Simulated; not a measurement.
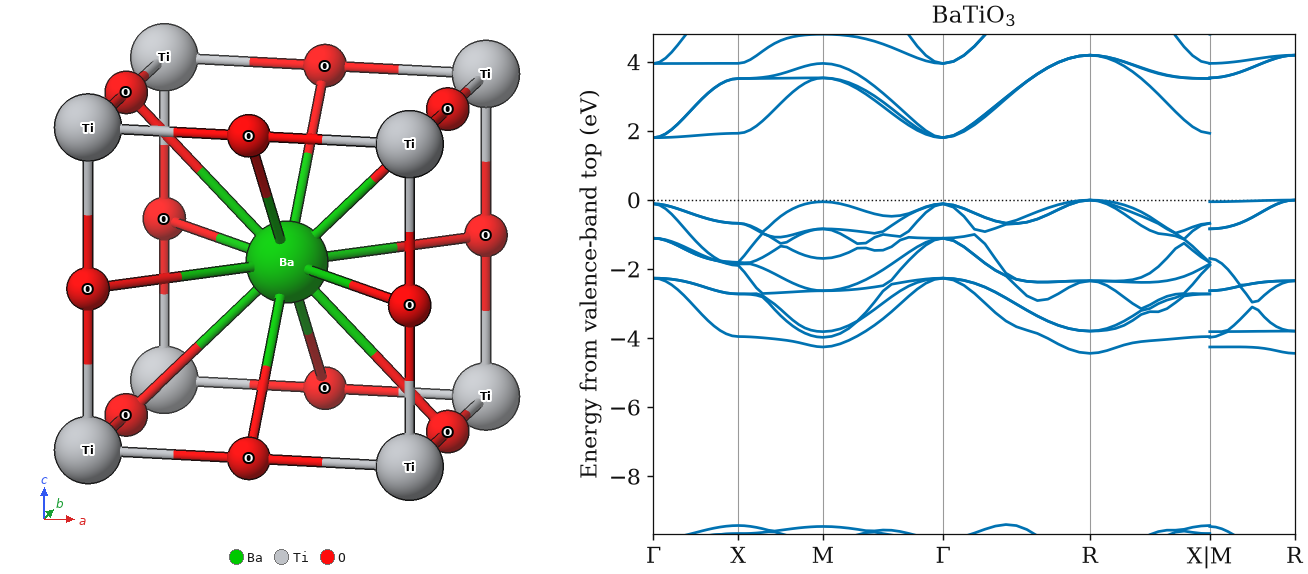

Band structure, beside the structure. Energies are counted from the top of the valence band.

System: cubic perovskite-type BaTiO₃, space group Pm-3m (No. 221), 5 atoms in the cell.

```cif
data_structure
_symmetry_space_group_name_H-M 'Pm-3m'
_symmetry_Int_Tables_number 221
_cell_length_a 4.0060
_cell_length_b 4.0060
_cell_length_c 4.0060
_cell_angle_alpha 90.000
_cell_angle_beta 90.000
_cell_angle_gamma 90.000
_cell_volume 64.29
loop_
_atom_site_label
_atom_site_type_symbol
_atom_site_symmetry_multiplicity
_atom_site_Wyckoff_symbol
_atom_site_fract_x
_atom_site_fract_y
_atom_site_fract_z
_atom_site_occupancy
Ba1 Ba 1 b 0.50000 0.50000 0.50000 1
Ti1 Ti 1 a 0.00000 0.00000 0.00000 1
O1 O 3 d 0.00000 0.00000 0.50000 1
```

Computed with an electronic-structure code: PBE, built-in PAW, no spin polarisation, no spin-orbit coupling, 7×7×7 k mesh, 420 eV cutoff, Fermi-Dirac smearing of 0.05 eV.

Q: Is there a gap? Give its size, its kind and where the band edges lie.

A: The material is gapped. The gap along this path is 1.81 eV and indirect, from the valence-band top at R to the conduction-band bottom at Γ; the smallest direct gap is 1.91 eV, at Γ. At M the top valence band lies only 0.05 eV lower.

Q: How many bands meet at the valence-band top?

A: Three bands meet at the valence-band top at R: it is triply degenerate (spin aside).

Q: What are the direct gaps at R, M and Γ?

A: The direct gaps are 4.19 eV at R, 3.58 eV at M and 1.91 eV at Γ.

Q: How much do the top valence band and the lowest conduction band disperse along the path?

A: The top valence band spans 1.0 eV and the lowest conduction band 2.4 eV.

LDA, GGA and most meta-GGA functionals understate gaps. BaTiO3 is cubic only at high temperature; at room temperature it is distorted.

Run time: the PBE band structure behind this (5 atoms in its input) took 3.9 s on 2 threads of Arm Neoverse V2, with a peak memory of 0.38 GiB. Command: `dft run input.yaml --threads 2 --pin off --max-ram 5632MiB --backend cpu --events-out ev --progress --plain --runs-dir out`. The host was shared, so the time is rough. The program was a development build.
